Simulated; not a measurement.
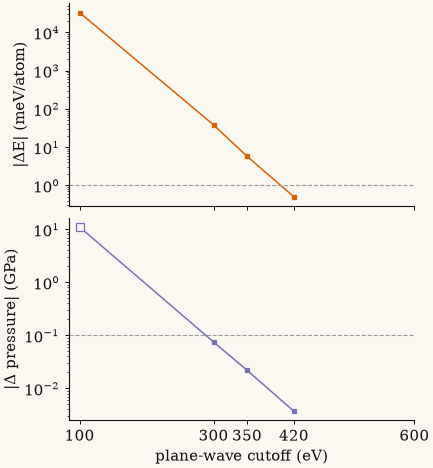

Convergence test: the plane-wave cutoff (density cutoff scaled with it) is varied and all else is held.
System: ScAl (Pm-3m, 2 atoms in the cell).
Method: DFT LDA, scalar-relativistic, plane waves, PAW; 12×12×12 k-mesh, Fermi–Dirac smearing of 0.15 eV.
ΔE is the free energy less its value at the largest setting, 600 eV.
Dashed lines or grey bands mark the tolerance: 1 meV/atom and 0.1 GPa.
On logarithmic panels, open markers lie below the reference value and filled ones above.
The pressure holds the program's Pulay correction for the finite basis; without it, low cutoffs would be much further off.

> From which setting is the free energy converged to 1 meV/atom?

The free energy is within 1 meV/atom of the largest setting's value from 420 eV on. It is off by 33000 meV/atom at 100 eV, 38 meV/atom at 300 eV and 5.7 meV/atom at 350 eV (always above it). The smaller bases give higher energies, which fall towards the limit as the basis grows.

> And the pressure, to 0.1 GPa?

The pressure is within 0.1 GPa of the largest setting's value from 300 eV on. It is off by 11 GPa at 100 eV.

Run times: 5 timed runs behind this (LDA elastic-constant; inputs of 2 atoms) took 10 to 48 s of wall time each (median 26 s), on one thread of AMD EPYC (Zen 3). Launch command: `dft run input.yaml --threads 1 --pin off --max-ram 3072MiB --backend cpu --events-out ev --progress --plain --runs-dir out`. The hosts were shared with other jobs. The program was a development build.
